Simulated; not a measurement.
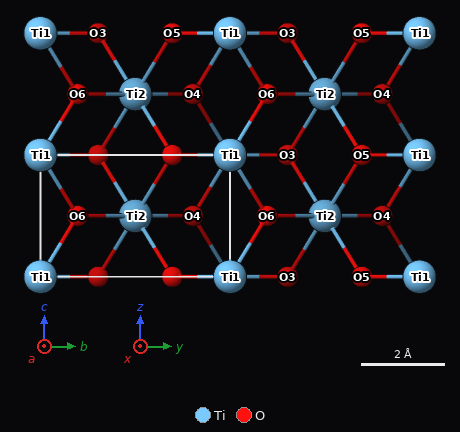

Energy scan for solid TiO2 (P4_2/mnm), in which the cell is strained in shear in the yz plane, with the atoms kept at their fractional coordinates. x, y and z are the Cartesian axes of the input. The picture shows the reference cell. Style: ball-and-stick. Shown: the cell of the calculation, repeated 1 × 2 × 2 with one cell outlined, along the a axis.

All numbers below come from DFT r2SCAN, scalar-relativistic, plane waves, PAW. Set-up: plane-wave cutoff 500 eV; k-point mesh 6 × 6 × 10; occupations gaussian; smearing width 0.05 eV; no spin polarisation. Energies (free energies at the smearing named) are counted from the relaxed crystal.

Input file:
```yaml
crystal:
  lattice:
    - [4.5967496901, 0.0, 0.0]
    - [0.0, 4.5967496901, 0.0]
    - [0.0, 0.0, 2.9536714147]
  atoms:
    - { symbol: Ti, position: [0.0, 0.0, 0.0] }
    - { symbol: Ti, position: [0.5, 0.5, 0.5] }
    - { symbol: O, position: [0.304611801, 0.304611801, 0.0] }
    - { symbol: O, position: [0.195388199, 0.804611801, 0.5] }
    - { symbol: O, position: [0.695388199, 0.695388199, 0.0] }
    - { symbol: O, position: [0.804611801, 0.195388199, 0.5] }
basis:
  ecutwfc: 500
kpoints:
  mp_grid: { grid: [6, 6, 10] }
hamiltonian:
  xc: r2scan
scf:
  occupations: { method: gaussian, width: 0.05 }
output:
  forces: true
  stress: true
  eigenvalues: true
```

Command:
```bash
dft run input.yaml --threads 1 --pin off --max-ram 2560MiB --backend cpu --events-out ev --progress --plain --runs-dir out
```

**Predict the energy profile (the strain: −0.1000, −0.0750, −0.0500, −0.0250, 0.0000, 0.0250, 0.0500, 0.0625, 0.0750, 0.0875, 0.1000).**

```
engineering shear strain  energy change (meV/atom)
                 −0.1000                      49.4
                 −0.0750                      27.7
                 −0.0500                      12.3
                 −0.0250                       3.1
                  0.0000                       0.0
                  0.0250                       3.1
                  0.0500                      12.3
                  0.0625                      19.2
                  0.0750                      27.7
                  0.0875                      37.8
                  0.1000                      49.4
```

Points that are alike by symmetry were computed once.

Of the computed points the lowest is at the strain 0.00, 0.0 meV/atom. The distortion takes the space group from P4_2/mnm to P2_1/c. At the strain −0.10 the cell of the drawing goes b 4.597 → 4.602 Å, c 2.954 → 2.957 Å, α 90.0° → 95.7°.

Timing: 7 of the runs behind this (r2SCAN single point; inputs of 6 atoms) took 28 to 83 s of wall time each (median 56 s), on one thread of Intel Xeon at 2.5 GHz (Skylake/Cascade Lake). The hosts were shared, so the times are rough. The program was a development build.
